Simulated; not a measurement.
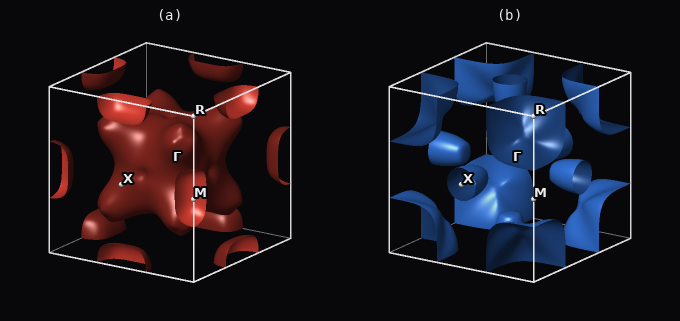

A computed Fermi surface in the first Brillouin zone. Each panel holds one band. The brighter face of a sheet looks towards empty states.

Which lattice has this zone with these labels?

Simple cubic.

What do the sheets look like?

Panel (a): one hole pocket centred at Γ (19 % of the zone) and three hole pockets centred at M (each 1.6 % of the zone).
Panel (b): one electron pocket centred at R (20 % of the zone) and three electron pockets centred at X (each 1.0 % of the zone).
A pocket cut by a face of the zone is counted once with the part on the opposite face.

The surface was computed for LaAg (space group Pm-3m, No. 221); other compounds with the same structure and electron count can look alike.

Computed with DFT LDA, scalar-relativistic, plane waves, PAW; levels and slopes on a dense k mesh at the converged density. No spin polarisation. k mesh for the levels: 32×32×32. Cell and positions as given, without relaxation.

Spin-orbit coupling is left out; with La and Ag it can split, shift or remove sheets. A band edge lies within 0.03 eV of the Fermi level, so pockets and density of states there aren't settled. Necks and pockets thinner than about two mesh steps aren't resolved, so separate pockets may in truth be joined.

Run time: the run behind this (2 atoms in its input) took 45 s (wall time) on one thread of Arm Neoverse V1, with a peak memory of 0.73 GiB. The command was `dft run input.yaml --threads 1 --pin off --max-ram 3072MiB --backend cpu --events-out ev --progress --plain --runs-dir out`. The host was shared with other jobs. The program was a development build.
